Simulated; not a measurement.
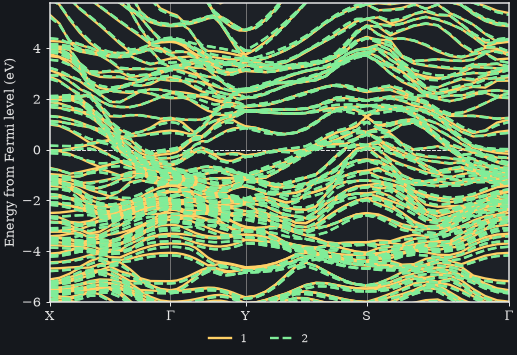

Band structures of a (001) slab cut from IrW (Pmma), ended by Ir planes, 12 atoms in the cell, by two methods on the same cell. Each is counted from its own Fermi level.

> Which curve is which? The methods: PBE+SOC, PBE.

1 is PBE; 2 is PBE+SOC. PBE gives a metal and PBE+SOC gives a metal. Spin-orbit coupling splits levels that are degenerate without it.

Settings. PBE: DFT PBE, scalar-relativistic, plane waves, PAW, no spin polarisation, 12×8×1 k mesh, 420 eV cutoff. PBE+SOC: DFT PBE, spin-orbit coupling, plane waves, PAW, 12×8×1 k mesh, 420 eV cutoff, Gaussian smearing of 0.1 eV.

Time and hardware: of two timed runs behind this (inputs of 12 atoms), the shorter took 2.3 min of wall time and the longer 22 min, on 4 threads of Arm Neoverse V2. The hosts were shared with other jobs. The program was a development build.
